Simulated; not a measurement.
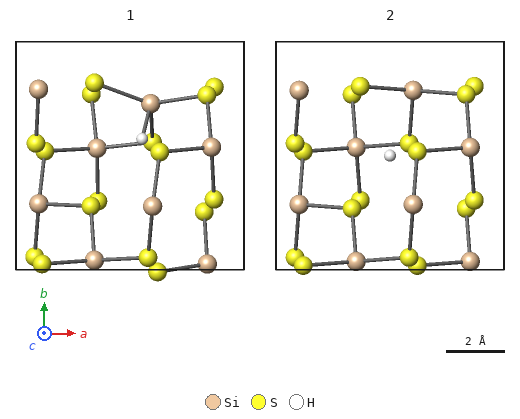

Two geometries of a defect cell of composition Si$_{8}$HS$_{16}$ (cell charge −1), drawn at one scale. One is the start of a relaxation, the other its converged end. Style: ball-and-stick. Shown: the cell of the calculation (origin shifted), along the c axis.

Level of theory: DFT PBE, scalar-relativistic, plane waves, PAW. (plane-wave cutoff 420 eV; k-point mesh 2 × 2 × 2; occupations gaussian; smearing width 0.02 eV; mesh shifted by (0.5, 0.5, 0.5); no spin polarisation; atoms relaxed in a fixed cell; force threshold 0.02 eV/Å; at most 60 steps)

Which of the two is the end point?

Answer. Structure 1 is the relaxed one. Case: H interstitial, charge -1, atoms relaxed. The largest move is that of the H atom, 0.73 Å roughly along [2 3 0]. Largest moves by element: H 0.73 Å, Si 0.53 Å, S 0.46 Å. The cell stays as it was. Some distances before and after: H–Si 2.601 → 1.498 Å, S–Si 2.154 → 2.407 Å, S–Si 2.154 → 2.239 Å, S–Si 2.154 → 2.094 Å. New near contacts form: H–Si (2.60 → 1.50 Å). Bond angles that change, for instance: S–Si–S 119.1° → 97.9°, S–Si–S 104.9° → 88.5°, S–Si–S 104.9° → 89.5°. Over 11 geometry steps the energy falls by 2.463 eV per cell of the calculation. The largest force component goes from 1.3 to 0.0095 eV/Å. Cost: 66 s on 4 threads of Intel(R) Xeon(R) Platinum 8259CL CPU @ 2.50GHz (Skylake/Cascade Lake) (shared host), peak memory 1.3 GiB.

Limits of the set-up: the periodic images lie only 8.0 Å apart, so the values are limited by the cell's size; the cell is charged, on a uniform background, and energies carry no finite-size correction.
